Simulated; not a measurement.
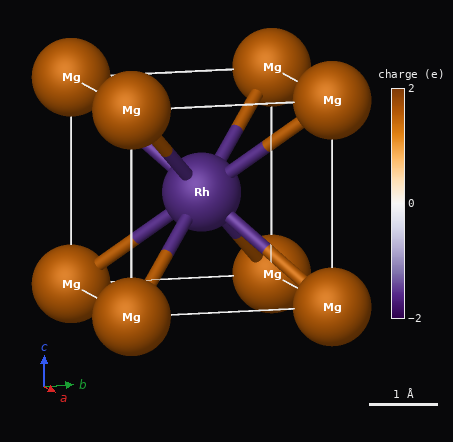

Figure: ball-and-stick view slightly off an axis. Lines trace the edges of the simulation cell. The atoms of this MgRh cell are coloured by their Bader charge.

Run with DFT PBE, scalar-relativistic, plane waves, PAW and these settings: wavefunction cutoff 420 eV, Brillouin-zone sampling on a 14×14×14 mesh, Gaussian smearing of 0.1 eV, no spin polarisation.

### Give the charges by element.

Most positive: Mg; most negative: Rh. Charges: about Mg +1.5 e; Rh -1.5 e.

Starting structure: a structure as deposited in the Crystallography Open Database. Earlier steps of the study may have refined or changed the cell and positions. The program was used for an electronic-structure calculation on it.

Cost: a run of the PBE single point behind this (2 atoms in its input) took 13 s on one thread of Arm Neoverse V2, with a peak memory of 0.35 GiB. The host was shared, so the time is rough. The program was a development build.
